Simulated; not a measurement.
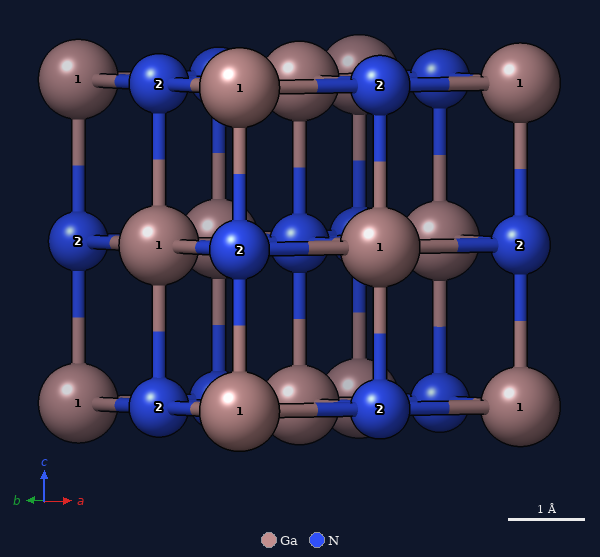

The starting point is a symmetric starting cell of GaN. The picture is a ball-and-stick view of the conventional cell (4 times the calculation's cell), seen from a free direction. Lengths and directions refer to the drawn axes.

Computed with an electronic-structure code, DFT PBE, scalar-relativistic, plane waves, PAW. (plane-wave cutoff 420 eV; k-point mesh 14 × 14 × 14; occupations gaussian; smearing width 0.05 eV; no spin polarisation)

The variant: All lengths are scaled by +1.0 % (volume +3.1 %), the atoms keeping their fractional coordinates. No relaxation follows. The starting cell wasn't computed here and needn't be at equilibrium, so the pressure needn't be due to the change alone.

What does the calculation give for the changed structure?

The pressure is −6.2 GPa (not all of it need come from the change, since the unchanged cell can be under pressure at this level too). All forces vanish by symmetry. Some distances before and after: Ga–N 2.135 → 2.157 Å. The space group stays Fm-3m (No. 225).

Cost: the PBE single point behind this (2 atoms in its input) took 4.8 s of wall time on one thread (processor not recorded). Launch command: `dft run input.yaml --threads 1 --pin off --max-ram 1331MiB --backend cpu --events-out ev --progress --plain --runs-dir out`. The program was a development build.
